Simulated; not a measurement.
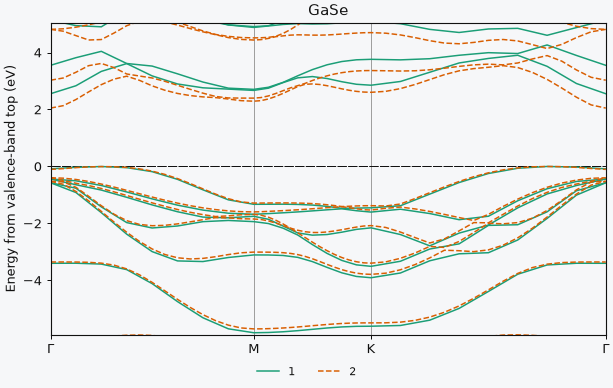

Band structures of GaSe (slab), 4 atoms in the cell, by two methods on the same cell. Each is counted from its own valence-band top.

Question: Which curve is which? The methods: PBE+D3(BJ), r2SCAN.

Answer: 1 is r2SCAN; 2 is PBE+D3(BJ). r2SCAN gives a gap of 2.55 eV along the path and PBE+D3(BJ) gives a gap of 2.05 eV along the path.

Settings. r2SCAN: DFT r2SCAN, scalar-relativistic, plane waves, PAW, no spin polarisation, 9×9×1 k mesh, 500 eV cutoff, Gaussian smearing of 0.02 eV. PBE+D3(BJ): DFT PBE+D3(BJ), scalar-relativistic, plane waves, PAW, no spin polarisation, 9×9×1 k mesh, 420 eV cutoff, Gaussian smearing of 0.02 eV.

Wall-clock times with 4 atoms in the input: r2SCAN single point, 43 s; PBE+D3(BJ) single point, 74 s. They ran on 2 threads (processor not recorded). Each time covers all that its run computed. The program was a development build.
